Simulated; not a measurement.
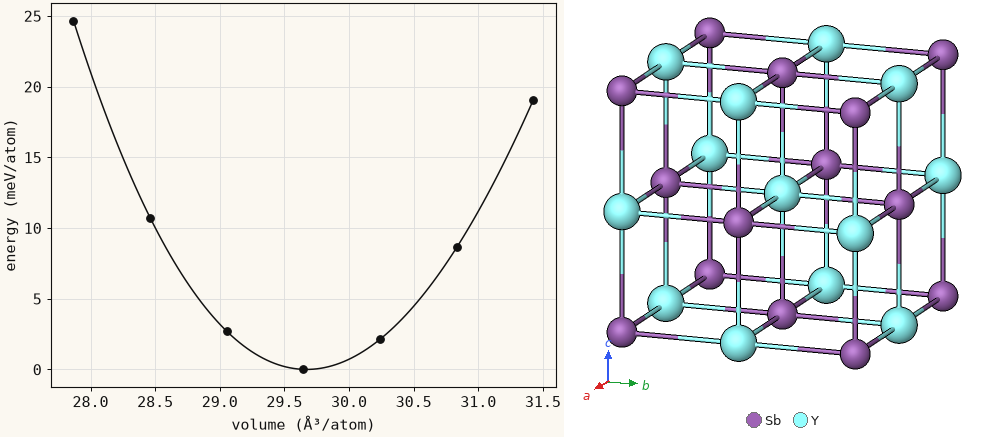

Plotted: energy against volume for YSb, space group Fm-3m (No. 225). The conventional cell is drawn beside the plot.

Starting cell:
```
CELL_PARAMETERS angstrom
0.00000 3.09500 3.09500
3.09500 0.00000 3.09500
3.09500 3.09500 0.00000
ATOMIC_POSITIONS crystal
Sb 0.00000 0.00000 0.00000
Y 0.50000 0.50000 0.50000
```

Computed with an electronic-structure code: plane-wave DFT, no spin polarisation; energies at scaled volumes of the given cell, shape and fractions fixed, counted from the fit's minimum, third-order Birch-Murnaghan fit. Level: HSE03.

```
       setting        value
        k mesh        4×4×4
   occupations  Fermi–Dirac
smearing width       0.1 eV
    potentials   built-in PAW
   wave cutoff       420 eV
density cutoff      1680 eV
```

> How stiff is the solid, and where is its volume at rest?

A third-order Birch–Murnaghan fit gives V0 = 29.67 Å³/atom, B0 = 64.9 GPa and B′ = 4.0.

Limits of the calculation: coarse k mesh.

Run time: the HSE03 equation of state behind this (2 atoms in its input) took 88 s (wall time) on one thread of AMD EPYC 9R45 (Zen 5). The host was shared, and the program was a development build.
